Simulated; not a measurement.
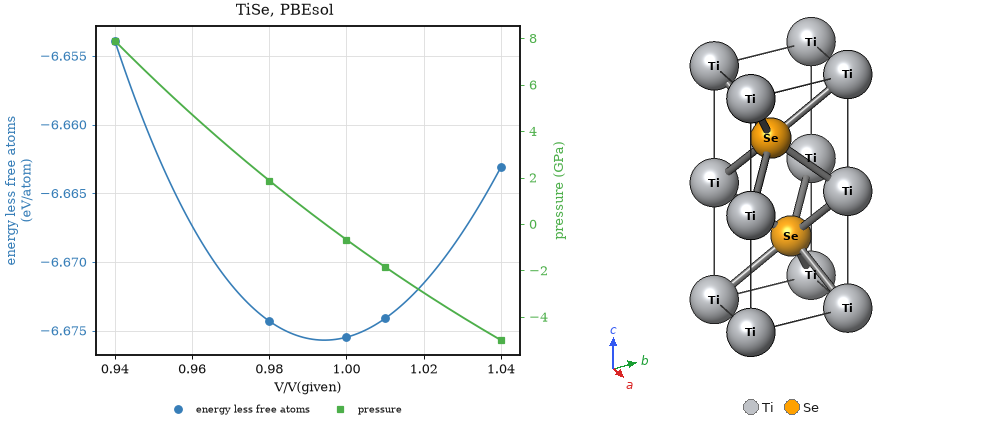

The plot gives the computed energy less free atoms and pressure against V/V(given) for TiSe, space group P6_3/mmc (No. 194). The conventional cell is drawn beside the plot.

Cell as given: a = 3.559 Å, b = 3.559 Å, c = 6.220 Å, α = 90.00°, β = 90.00°, γ = 120.00°; 4 atoms.

Method: periodic Kohn-Sham DFT of a crystal at fixed atoms, scaled to the stated factor times the given cell; pressure positive in compression, energy less spherical unpolarised free atoms. Level: PBEsol.

| setting | value |
| --- | --- |
| method | all-electron LAPW |
| relativity | scalar |
| k mesh | 11×11×6 |
| occupations | Fermi–Dirac |
| smearing width | 0.05 eV |
| basis error target | 0.5 (meV/atom) |
| nucleus | Gaussian |

V(given) is 17.06 Å³/atom.

How stiff is the solid, and where is its volume at rest?

Answer. A third-order Birch–Murnaghan fit gives V0 = 16.96 Å³/atom, B0 = 123 GPa and B′ = 5.1.

How does the pressure vary with V/V(given)?

Answer. It falls from 7.9 GPa at V/V(given) 0.94 to −5.0 GPa at 1.04, and changes sign near 0.99.

Limits of the calculation: the atomic fractions, and in a volume scan the shape, are frozen while scaling, which makes layered, chain and framework solids too stiff.

Timing: 5 timed runs behind this (inputs of 4 atoms) took 75 s to 1.7 min of wall time each (median 77 s), on one thread of Arm Neoverse V1. Launch command: `dft run input.yaml --threads 1 --pin off --max-ram 4096MiB --backend cpu --events-out ev --progress --plain --runs-dir out`. The hosts were shared, and the program was a development build.
